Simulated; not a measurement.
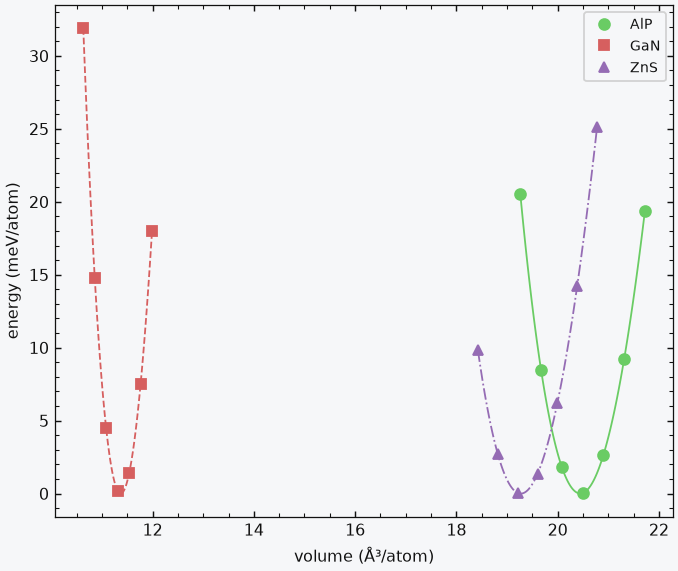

How it was computed, with an electronic-structure code: all-electron LAPW DFT, no spin polarisation; energies at scaled volumes of the given cell, shape and fractions fixed, counted from the fit's minimum, third-order Birch-Murnaghan fit. Level: PBEsol.

occupations Fermi–Dirac; smearing width 0.05 eV; potentials all electron LAPW, scalar relativistic.

Figure. Energy against volume, with one curve for each compound, for AlP, GaN and ZnS (all in space group P6_3mc (No. 186)).

Settings that differ: AlP: k mesh 8×8×4; GaN: k mesh 10×10×5; ZnS: k mesh 8×8×5.

The fitted equilibrium volumes, smallest first, are GaN 11.371, ZnS 19.271, AlP 20.448 Å³/atom. The fitted bulk moduli, smallest first, are ZnS 78.3, AlP 86.5, GaN 188.6 GPa.

Caveats: the atomic fractions, and in a volume scan the shape, are frozen while scaling, which makes layered, chain and framework solids too stiff.

Cost: 3 timed runs behind this (PBEsol equation of state; inputs of 4 atoms) needed 2.6 to 6.5 min of wall time each, on 2 threads of various Arm Neoverse and Intel Xeon processors. The hosts were shared with other jobs. The program was a development build.
